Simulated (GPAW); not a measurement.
# ZnS (Wurtzite-2H) (P6_3mc) in GPAW: settings compared

The runs below take ZnS (Wurtzite-2H) through single point, relaxation of cell and atoms, with PBE, TASK.

Everything below comes from runs of GPAW 26.7.0. Logs are shortened: lines on timing, memory, paths and dates and some standing lists are left out, and cuts for length are marked. The log counts tension as positive stress, the text compression.

### 1 The crystal as given

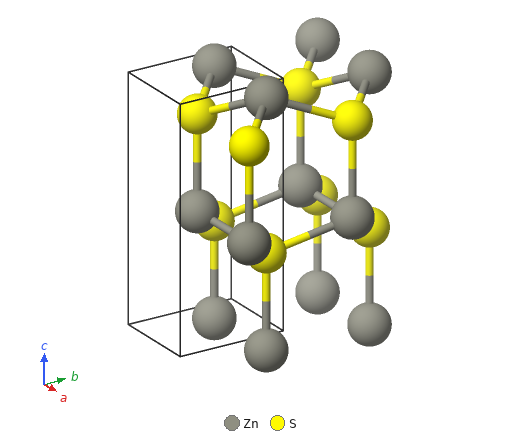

The structure, seen slightly off an axis (zinc grey, sulfur yellow).

### 2 Single point, PBE

run.py reads:

```python
from ase.dft.bandgap import bandgap
from ase.io import read, write
from ase.units import GPa
from gpaw import GPAW, PW

atoms = read('ZnS.xyz')

calc = GPAW(mode=PW(700),
            xc='PBE',
            kpts={'size': (6, 6, 3), 'gamma': True},
            occupations={'name': 'fermi-dirac', 'width': 0.05},
            nbands=31,
            convergence={'density': 1e-05, 'energy': 1e-05},
            maxiter=50,
            txt='gpaw.txt')
atoms.calc = calc
energy = atoms.get_potential_energy()
forces = atoms.get_forces()
stress = atoms.get_stress()
calc.write('gs.gpw')
write('result.traj', atoms)
print(f'Energy: {energy:.6f} eV')
print('Forces (eV/A):')
print(forces.round(4))
print('Stress (GPa):', (stress / GPa).round(3))
print('Fermi level:', round(calc.get_fermi_level(), 4), 'eV')
print(f'Gap: {bandgap(calc)[0]:.4f} eV, direct: {bandgap(calc, direct=True)[0]:.4f} eV')
```

ZnS.xyz reads:

```xyz
4
Lattice="3.8110000000 0.0000000000 0.0000000000 -1.9055000000 3.3004228138 0.0000000000 0.0000000000 0.0000000000 6.2340000000" Properties=species:S:1:pos:R:3 pbc="T T T"
Zn     1.9055000002      1.1001409378      3.1170000000
Zn    -0.0000000002      2.2002818760      0.0000000000
S      1.9055000002      1.1001409378      5.5170900000
S     -0.0000000002      2.2002818760      2.4000900000
```

Potentials or basis: GPAW PAW data sets (gpaw-data 1.2.1), pw.

The run is started by

```bash
OMP_NUM_THREADS=1 python run.py
```

gpaw.txt:

```text
__  _  _
 | _ |_)|_||  |
 |__||  | ||/\| - 26.7.0

Input parameters:
  mode=PW(ecut=700.0),
  convergence={'density': 1e-05, 'energy': 1e-05},
  kpts=MonkhorstPack(size=(6, 6, 3), gamma=True),
  maxiter=50,
  nbands=31,
  occupations=Occupations(name='fermi-dirac', width=0.05),
  xc=XC(name='PBE')

Diagonalizing LCAO Hamiltonian
Converting LCAO to pw mode

            S

            Zn
        S

        Zn

Atoms  # Å, Bohr magnetons
|   | symbol |         x |        y |        z |    initial magnetic moments |
|---|--------|-----------|----------|----------|-----------------------------|
| 0 |     Zn |  1.905500 | 1.100141 | 3.117000 | ( 0.0000,  0.0000,  0.0000) |
| 1 |     Zn | -0.000000 | 2.200282 | 0.000000 | ( 0.0000,  0.0000,  0.0000) |
| 2 |      S |  1.905500 | 1.100141 | 5.517090 | ( 0.0000,  0.0000,  0.0000) |
| 3 |      S | -0.000000 | 2.200282 | 2.400090 | ( 0.0000,  0.0000,  0.0000) |

Unit cell  # Å
| periodic |         x |        y |        z |  lengths |     angles |
|----------|-----------|----------|----------|----------|------------|
|      yes |  3.811000 | 0.000000 | 0.000000 | 3.811000 |  90.000000 |
|      yes | -1.905500 | 3.300423 | 0.000000 | 3.811000 |  90.000000 |
|      yes |  0.000000 | 0.000000 | 6.234000 | 6.234000 | 120.000000 |

Number of symmetries: 6
Symmetry operations  # r_c * U_cc + t_c -> r_c
|   | kind |            matrix            |
|---|------|------------------------------|
| 0 |  σ   |  1, 1, 0,  0,-1, 0,  0, 0, 1 |
| 1 |  E   |  1, 0, 0,  0, 1, 0,  0, 0, 1 |
| 2 |  C3  |  0, 1, 0, -1,-1, 0,  0, 0, 1 |
| 3 |  σ   |  0,-1, 0, -1, 0, 0,  0, 0, 1 |
| 4 |  σ   | -1, 0, 0,  1, 1, 0,  0, 0, 1 |
| 5 |  C3  | -1,-1, 0,  1, 0, 0,  0, 0, 1 |

BZ-sampling:
  Number of BZ points: 108
  Number of IBZ points: 17

  Monkhorst-Pack size: [6, 6, 3]
  Monkhorst-Pack shift: [0.08333333333333333, 0.08333333333333333, 0.0]

K-points  # in reciprocal-cell coordinates
|     |                                coordinates |     weight |
|-----|--------------------------------------------|------------|
|   0 | (  0.00000000,   0.00000000,   0.00000000) | 0.00925926 |
|   1 | (  0.00000000,   0.00000000,   0.33333333) | 0.01851852 |
|   2 | (  0.16666667,   0.00000000,  -0.33333333) | 0.05555556 |
|   3 | (  0.16666667,   0.00000000,   0.00000000) | 0.05555556 |
|   4 | (  0.16666667,   0.00000000,   0.33333333) | 0.05555556 |
|   5 | (  0.33333333,  -0.16666667,   0.00000000) | 0.05555556 |
|   6 | (  0.33333333,  -0.16666667,   0.33333333) | 0.11111111 |
|   7 | (  0.33333333,   0.00000000,  -0.33333333) | 0.05555556 |
|   8 | (  0.33333333,   0.00000000,   0.00000000) | 0.05555556 |
|   9 | (  0.33333333,   0.00000000,   0.33333333) | 0.05555556 |
| ... |                                            |            |
|  16 | (  0.50000000,   0.50000000,   0.33333333) | 0.05555556 |

Plane wave coefficients: 3314
Cutoff: 700.0 eV

Spin-components: 1 (collinear spins)
Bands:           31
Projectors:      22
Spin-degeneracy: 2
Datatype:        complex128

Parallelization:
  kpt:    1
  domain: 1
  band:   1

Density:
  Valence electrons: 36.0
  Components: 1
  Grid points: [24 24 40]
  Charge: 0.0  # |e|

Potential:
  Grid points: [24 24 40]

species:
  Zn:
    name:    Zinc
    Z:       30.0
    valence: 12
    core:    18
    charge:  0.0  # [|e|]
    compensation charges:
      type: gauss
      rc: 0.37  # [Å]
      lmax: 2
    cutoffs:
      filter: 2.14  # [Å]
      core: 2.28  # [Å]
    projectors
    | kind |    occ | energy [eV] | rcut [Å] |
    |------|--------|-------------|----------|
    |   4s |  2.000 |      -5.977 |    1.286 |
    |   4p |  0.000 |      -1.117 |    1.270 |
    |   3d | 10.000 |     -10.142 |    1.180 |
    |    s |        |      21.234 |    1.286 |
    |    p |        |      26.095 |    1.270 |
    |    d |        |      17.070 |    1.180 |

    Using partial waves for Zn as LCAO basis

  S:
    name:    Sulfur
    Z:       16.0
    valence: 6
    core:    10
    charge:  0.0  # [|e|]
    compensation charges:
      type: gauss
      rc: 0.24  # [Å]
      lmax: 2
    cutoffs:
      filter: 1.77  # [Å]
      core: 1.66  # [Å]
    projectors
    | kind |    occ | energy [eV] | rcut [Å] |
    |------|--------|-------------|----------|
    |   3s |  2.000 |     -17.254 |    0.974 |
    |   3p |  4.000 |      -7.008 |    0.979 |
    |    s |        |       9.957 |    0.974 |
    |    p |        |      20.203 |    0.979 |
    |    d |        |       0.000 |    0.900 |

    Using partial waves for S as LCAO basis

Reference energy: -119437.893101  # eV

eigensolver:
  PPCG
  Converge bands: occupied
  niter=2

density mixing:
  MSR1-Mixer
  Pratt-step length: 0.05
  Maximum mixing coefficient: 0.75
  Old densities: 10
  SVD Regularization: 0.005
  Good broyden scale: 1.0
  Trust region scale: 1.0
  Backstep threshold: 4.0
  History deletion threshold: 6.0
  Fourier metric: weight=20.0, sigma=0.015

occupation numbers:
  Fermi-Dirac:
    width: 0.0500  # eV

poisson solver:
  ecut: 5600.0  # eV

xc functional:
  name: PBE with 2 nearest neighbor stencil

convergence criteria:
- Maximum integral of absolute [dens]ity change: 1e-05 electrons / valence electron
- Maximum [total energy] change in last 3 cyles: 1e-05 eV / valence electron
- Maximum integral of absolute [eigenst]ate change: 4e-08 eV^2 / valence electron
maximum number of iterations: 50

SCF iterations
|iter     | |      energy | eigst |  dens |
|---------|-|-------------|-------|-------|
|iter:   1| |  -14.539905 | +0.12 |       |
|iter:   2| |  -14.375833 | -1.52 | -1.18 |
|iter:   3| |  -13.800719 | -1.35 | -1.23 |
|iter:   4| |  -13.803456 | -2.50 | -1.80 |
|iter:   5| |  -13.806785 | -3.48 | -2.24 |
|iter:   6| |  -13.806699 | -4.15 | -2.99 |
|iter:   7| |  -13.806757c| -5.00 | -3.50 |
|iter:   8| |  -13.806773c| -5.86 | -3.85 |
|iter:   9| |  -13.806773c| -7.35 | -4.55 |
|iter:  10| |  -13.806773c| -8.17c| -5.03c|

Converged in 10 steps
Energy contributions relative to reference atoms: (reference = -119437.893101)

Energy contributions:
  Kinetic:          23.157788
  Coulomb:         -19.555721
  Zero:              0.142456
  External:          0.000000
  Xc:              -17.551296
  Entropy:          -0.000000
  Spinorbit:         0.000000
  ----------------------------
  Free energy:     -13.806773
  Extrapolated:    -13.806773

dipole moment: (0.000002, -0.000001, -7.489160)  # |e|*Ang

Fermi level: 4.816
Eigenvalues  # (at kpt = [0.000, 0.000, 0.000])
| band index |      eig [eV] | occ [0-2] |
|------------|---------------|-----------|
|          0 |        -9.373 |     2.000 |
|        ... |               |           |
|         10 |        -1.971 |     2.000 |
|         11 |        -1.813 |     2.000 |
|         12 |        -1.338 |     2.000 |
|         13 |         2.964 |     2.000 |
|         14 |         2.964 |     2.000 |
|         15 |         3.810 |     2.000 |
|         16 |         3.810 |     2.000 |
|         17 |         3.821 |     2.000 |
|         18 |         6.061 |     0.000 |
|         19 |         6.811 |     0.000 |
|         20 |        10.096 |     0.000 |
|         21 |        10.096 |     0.000 |
|         22 |        10.400 |     0.000 |
|         23 |        11.402 |     0.000 |
|         24 |        11.402 |     0.000 |
|         25 |        13.118 |     0.000 |
|        ... |               |           |
|         30 |        16.041 |     0.000 |

Gap: 2.240 eV
Transition (v -> c):
  (s=0, k=0, n=17, [0.00, 0.00, 0.00]) -> (s=0, k=0, n=18, [0.00, 0.00, 0.00])
No difference between direct/indirect transitions

Forces  # eV/Ang
|        x |        y |        z |
|----------|----------|----------|
|  0.00000 |  0.00000 |  0.32916 |  # Zn   0
|  0.00000 |  0.00000 |  0.32912 |  # Zn   1
| -0.00000 |  0.00000 | -0.32926 |  # S    2
|  0.00000 | -0.00000 | -0.32923 |  # S    3

Stress tensor  # eV/Ang^3
|         x |         y |         z |
|-----------|-----------|-----------|
| -0.019407 |  0.000000 |  0.000000 |
|  0.000000 | -0.019407 |  0.000000 |
|  0.000000 |  0.000000 | -0.006062 |

# Writing to gs.gpw (mode='')
```

It took 37 s on 1 thread of AMD EPYC 7R13 (Zen 3), shared host; peak memory 0.2 GiB.

What came out:

| Property | Result |
| --- | --- |
| Free energy | -13.8068 eV |
| Pressure | 2.4 GPa |
| Largest force | 0.329 eV/Å |
| Band gap on the k mesh | 2.24 eV, direct |

Forces in eV/Å, atoms in the order of the input:
```
Zn   0.000  0.000  0.329
Zn   0.000  0.000  0.329
S    0.000  0.000 -0.329
S    0.000  0.000 -0.329
```

### 3 Relaxation of cell and atoms, TASK

run.py reads:

```python
from ase.filters import FrechetCellFilter
from ase.io import read, write
from ase.optimize import LBFGS
from gpaw import GPAW, PW

atoms = read('ZnS.cif')

calc = GPAW(mode=PW(600),
            xc='MGGA_X_TASK+LDA_C_PW',
            kpts={'size': (6, 6, 3), 'gamma': True},
            occupations={'name': 'fermi-dirac', 'width': 0.05},
            nbands=31,
            convergence={'density': 1e-06, 'energy': 1e-06, 'eigenstates': 1e-10},
            maxiter=150,
            txt='gpaw.txt')
atoms.calc = calc
opt = LBFGS(FrechetCellFilter(atoms), trajectory='relax.traj', logfile='-')
done = opt.run(fmax=0.02, steps=40)
calc.write('gs.gpw')
write('result.traj', atoms)
print('Converged:', done)
print('Cell:', atoms.cell.cellpar().round(4))
print('Volume:', round(atoms.get_volume(), 4))
print(atoms.get_scaled_positions().round(5))
```

ZnS.cif reads:

```cif
data_ZnS
_cell_length_a 3.81100000
_cell_length_b 3.81100000
_cell_length_c 6.23400000
_cell_angle_alpha 90.00000000
_cell_angle_beta 90.00000000
_cell_angle_gamma 120.00000000
_space_group_name_H-M_alt 'P6_3mc'
_space_group_name_Hall 'P 6c -2c'
_space_group_IT_number 186
loop_
_space_group_symop_operation_xyz
'x,y,z'
'x-y,x,z+1/2'
'-y,x-y,z'
'-x,-y,z+1/2'
'-x+y,-x,z'
'y,-x+y,z+1/2'
'y,x,z+1/2'
'x,x-y,z'
'x-y,-y,z+1/2'
'-y,-x,z'
'-x,-x+y,z+1/2'
'-x+y,y,z'
loop_
_atom_site_label
_atom_site_type_symbol
_atom_site_symmetry_multiplicity
_atom_site_Wyckoff_symbol
_atom_site_fract_x
_atom_site_fract_y
_atom_site_fract_z
_atom_site_occupancy
Zn1 Zn 2 b 0.6666666667 0.3333333333 0.5000000000 1
S1 S 2 b 0.6666666667 0.3333333333 0.8850000000 1
```

Potentials or basis: GPAW PAW data sets (gpaw-data 1.2.1), pw.

The run is started by

```bash
OMP_NUM_THREADS=1 python run.py
```

It took 11 min on 1 thread of AMD EPYC 9R14 (Zen 4), shared host; peak memory 0.83 GiB.

The run converged. Its results:

```
Free energy                  : 10.9984 eV
Relaxed volume               : 21.17 Å³/atom
Relaxed cell                 : a = 3.913 Å, b = 3.913 Å, c = 6.387 Å, α = 90.00°, β = 90.00°, γ = 120.00°
Space group after relaxing   : P6_3mc (No. 186)
Energy gained by relaxing    : 30.6 meV/atom
Ionic steps                  : 8
Pressure after relaxing      : 0.0 GPa
Largest force after relaxing : 0.006 eV/Å
Band gap on the k mesh       : 3.58 eV, direct
```

Forces in eV/Å, atoms in the order of the input:
```
Zn   0.000  0.000  0.006
Zn   0.000  0.000  0.006
S    0.000  0.000 -0.006
S    0.000  0.000 -0.006
```

Stress tensor (GPa, compression positive):
```
-0.10  0.00  0.00
 0.00 -0.10  0.00
 0.00  0.00  0.09
```

The path:
```csv
step,energy change (eV),largest force (eV/Å),pressure (GPa),volume (Å³)
1,0.0000,0.3155,5.64,78.41
2,-0.0253,0.2646,4.99,78.99
3,-0.1163,0.0696,0.97,83.34
4,-0.1186,0.0880,0.53,83.92
5,-0.1203,0.0780,0.18,84.39
6,-0.1217,0.0418,-0.08,84.74
7,-0.1223,0.0071,-0.10,84.76
8,-0.1223,0.0062,-0.04,84.68
```

Final structure:
```xyz
4
Lattice="3.9127 0.0000 0.0000 -1.9564 3.3885 0.0000 0.0000 0.0000 6.3867" Properties=species:S:1:pos:R:3 pbc="T T T"
Zn    1.9564    1.1295    3.2232
Zn    0.0000    2.2590    0.0298
S     1.9564    1.1295    5.6224
S     0.0000    2.2590    2.4290
```

Levels at points of the mesh, in eV from the valence-band top:
| k point | band 15 | band 16 | band 17 | band 18 | band 19 | band 20 | band 21 | band 22 |
| --- | --- | --- | --- | --- | --- | --- | --- | --- |
| (0.00, 0.00, 0.00) | -0.85 | -0.04 | 0.00 | 0.00 | 3.58 | 4.28 | 7.57 | 7.57 |
| (0.50, 0.50, 0.00) | -3.05 | -2.14 | -1.48 | -0.84 | 4.91 | 5.39 | 6.51 | 8.18 |

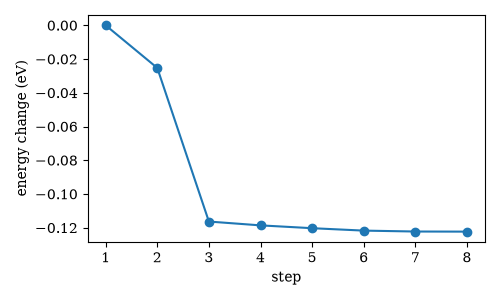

Energy along the run.

Caveat: later steps reuse the first step's grids; the PAW data sets were made with another functional, which shifts forces and pressure a little.
